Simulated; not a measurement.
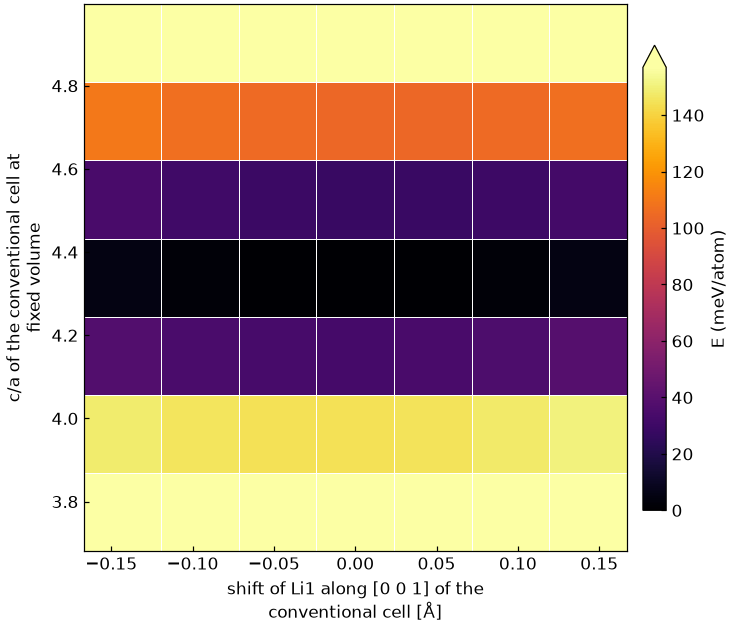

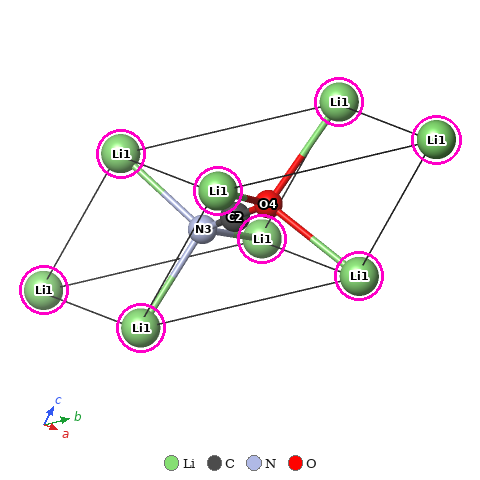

Energy landscape of LiCNO (R3m, No. 160; 4 atoms in the cell). The energy is mapped over a free internal coordinate and the cell. Coordinates scanned: (1) shift of Li1 along [0 0 1] of the conventional cell, Cartesian (0 0 −1), its symmetry partners moved as symmetry demands (measured in the relaxed cell); (2) c/a of the conventional cell at fixed volume. Nothing is relaxed (all other coordinates fixed). Grid: 7 × 7 points. Points are written as (first, second). All energies are given in meV/atom relative to the lowest grid point. The calculation used an electronic-structure code, DFT PBE, scalar-relativistic, plane waves, PAW. Settings: cutoff 520 eV, k-mesh 9×9×9, gaussian smearing 0.05 eV, no spin polarisation.

Drawn: one coloured cell a grid point, one colour for all values above the top of the scale. The second picture is the structure at the lowest point

> Where are the wells?

The lowest grid point is at (0.000 Å, 4.338). The highest grid point, (0.143 Å, 3.774), lies 362 meV/atom above the lowest. The gap on the k-mesh is 4.8 eV at the lowest point and runs from 3.9 to 5.2 eV over the map.

The input of one point:

```yaml
crystal:
  lattice:
    - [1.6569591375, 0.9566458041, 4.7922227624]
    - [-1.6569591375, 0.9566458041, 4.7922227624]
    - [0.0, -1.9132916081, 4.7922227624]
  atoms:
    - { symbol: Li, position: [0.008853923, 0.008853923, 0.008853923] }
    - { symbol: C, position: [0.4964743187, 0.4964743187, 0.4964743187] }
    - { symbol: "N", position: [0.4134077507, 0.4134077507, 0.4134077507] }
    - { symbol: O, position: [0.5812640075, 0.5812640075, 0.5812640075] }
basis:
  ecutwfc: 520.0
kpoints:
  mp_grid: { grid: [9, 9, 9] }
hamiltonian:
  xc: pbe
scf:
  occupations: { method: gaussian, width: 0.05 }
output:
  forces: true
  stress: true
  eigenvalues: true
```

Each point was launched as `dft run input.yaml --threads 1 --pin off --max-ram 2048MiB --backend cpu --events-out ev --progress --plain --runs-dir out`. The whole map (49 points run) took 6.3 min on 1 thread of Arm Neoverse V1, on a shared host.
